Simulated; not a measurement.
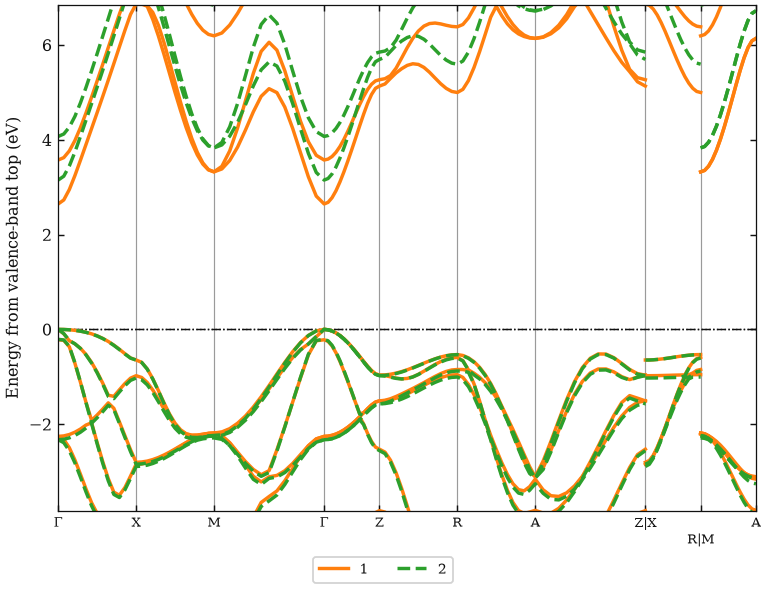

Band structures of AlGaN2, space group P-4m2 (No. 115), 4 atoms in the cell, by two methods on the same cell. Each is counted from its own valence-band top.

Which curve is which? The methods: r2SCAN, PBE.

1 is PBE; 2 is r2SCAN. PBE gives a gap of 2.65 eV along the path and r2SCAN gives a gap of 3.15 eV along the path.

Settings. PBE: DFT PBE, scalar-relativistic, plane waves, PAW, no spin polarisation, 8×8×6 k mesh, 420 eV cutoff, Gaussian smearing of 0.02 eV. r2SCAN: DFT r2SCAN, scalar-relativistic, plane waves, PAW, no spin polarisation, 8×8×6 k mesh, 500 eV cutoff.

Of two timed runs behind this, the shorter needed 37 s of wall time and the longer 52 s, on one thread of Intel Xeon 6975P-C (Granite Rapids). Shared hosts; development build.
